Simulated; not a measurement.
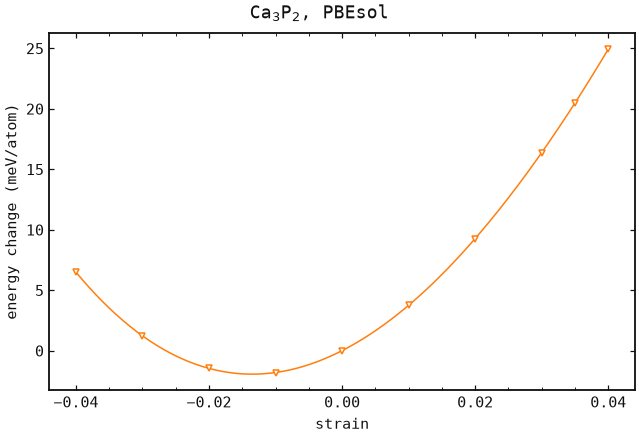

Caption: Energy change against strain for Ca₃P₂, space group Pm-3m (No. 221).

The energy falls towards negative values, so the start isn't a stationary minimum along this path. The energy change is 6.49 meV/atom at strain −0.040 and 24.93 meV/atom at 0.040; the lowest computed point is at strain −0.010 (−1.81 meV/atom), in a single well. The slope of stress against strain at the start, which at zero pressure is the clamped-ion constant C11, is 104 GPa. The tensile stress at start is 1.5 GPa.

Calculation: homogeneous strain of a crystal along one Voigt pattern with engineering shear, fractional coordinates fixed, by plane-wave density functional theory with PAW datasets, free energies less that of the undisturbed cell; scalar-relativistic. Level: PBEsol, no spin polarisation.

| setting | value |
| --- | --- |
| wave cutoff | 420 eV |
| k mesh | 6×6×6 |
| occupations | Gaussian |
| smearing width | 0.03 eV |
| k shift | (0, 0, 0) (mesh steps) |
| start | as given |
| strain pattern | (1, 0, 0, 0, 0, 0) (xx yy zz yz xz xy with engineering shear) |

Structure:
```
CELL_PARAMETERS angstrom
5.31000 0.00000 0.00000
0.00000 5.31000 0.00000
0.00000 0.00000 5.31000
ATOMIC_POSITIONS crystal
Ca 0.00000 0.50000 0.50000
Ca 0.50000 0.00000 0.50000
Ca 0.50000 0.50000 0.00000
P 0.00000 0.00000 0.00000
P 0.50000 0.50000 0.50000
```

Note: reference crystal is not relaxed.

Timing: 9 of the runs behind this (PBEsol single point; inputs of 5 atoms) needed 5.5 to 12 s of wall time each (median 11 s), on one thread (processor not recorded). Launch command: `dft run input.yaml --threads 1 --pin off --max-ram 1228MiB --backend cpu --events-out ev --progress --plain --runs-dir out`. The program was a development build.
